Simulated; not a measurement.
**Fe: density, localisation and related maps**

Input file:

```
crystal:
  lattice:
    - [0.0, 1.9672918273, 1.9909647747]
    - [1.5181582831, 0.0, 1.9909647747]
    - [1.5181582831, 1.9672918273, 0.0]
  atoms:
    - { symbol: Fe, position: [0.0, 0.0, 0.0], spin: 3.0 }
hamiltonian:
  xc: pbe
  pseudopotentials: { kind: paw }
magnetization:
  spin_polarized: true
kpoints:
  mp_grid: { grid: [13, 13, 13] }
scf:
  occupations: { method: fermi_dirac, width: 0.05 }
output:
  forces: true
  stress: true
  eigenvalues: true
  write_density: true
  write_potential: true
  elf: true
  volumetric_format: npy
```

Command:

```sh
dft run input.yaml --threads 2 --pin off --max-ram 5120MiB --backend cpu --events-out ev --progress --plain --runs-dir out
```

Below, planes, directions and counts refer to the conventional cell (a = 3.04 Å, b = 3.93 Å, c = 3.98 Å, α = 90.00°, β = 90.00°, γ = 90.00°).

Space group Fmmm; a cell that goes back to a database of computed crystals (as listed there, or changed since), not necessarily the ambient phase; computed pressure about −7 GPa in this cell; spin-polarised.

Theory: Kohn-Sham DFT of a periodic cell, PBE, built-in PAW.

The density is the valence pseudo-density of a PAW calculation; it isn't the true density close to the nuclei.

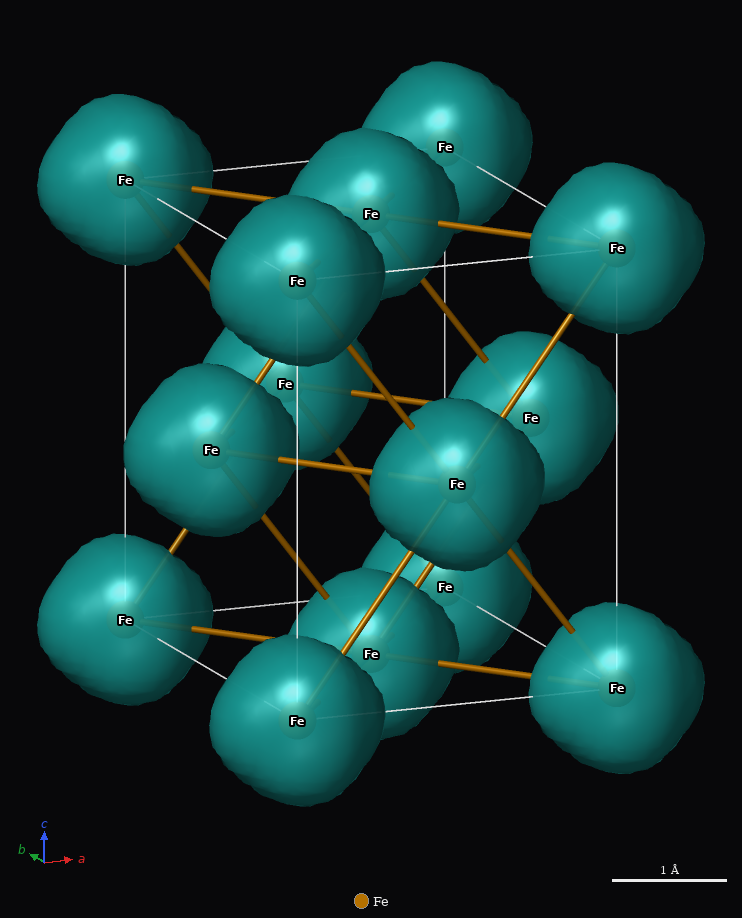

Figure 1. Isosurface of the magnetisation density (up minus down) at +0.3 e/Å³ (teal), seen slightly off an axis. Sticks mark near contacts.

Q: Where is the spin, and how is it ordered?

A: The largest spin moments sit on Fe: +2.3 μB (×4) in one cell of 4 atoms: parallel main moments, as the calculation's own cell holds one site of this kind. The cell of the calculation (1 atoms) carries 2.3 μB of net spin moment.

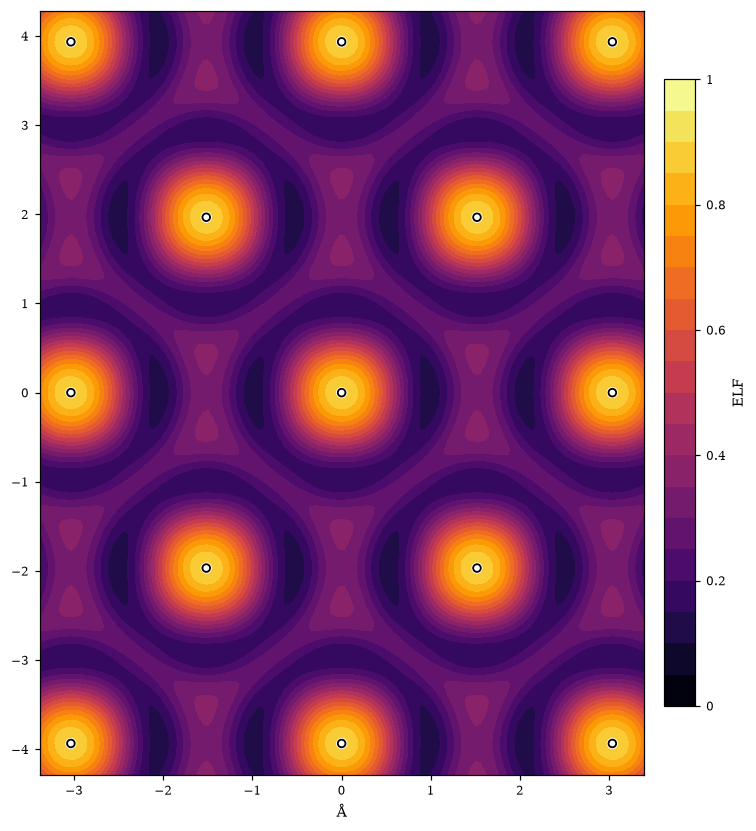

Figure 2. ELF on the (001) plane of the conventional cell. Circles mark the nuclei in the plane (Fe).

Q: Interpret the plot.

A:
- Atoms in the plane: Fe.
- Fe–Fe (2.48 Å): the ELF is about 0.25 at the midpoint; no shared electron pair shows on this line.
- The features right at Fe lie inside the PAW spheres, where the map follows smoothed inner orbitals and isn't to be read closely.

Q: Does the calculation make it a metal, or give it a gap?

A: It is metallic or semimetallic at this level of theory: no gap opens.

Run time: the PBE single point behind this took 6.1 s of wall time on 2 threads of Arm Neoverse V2, with a peak memory of 0.37 GiB. The host was shared, and the program was a development build.
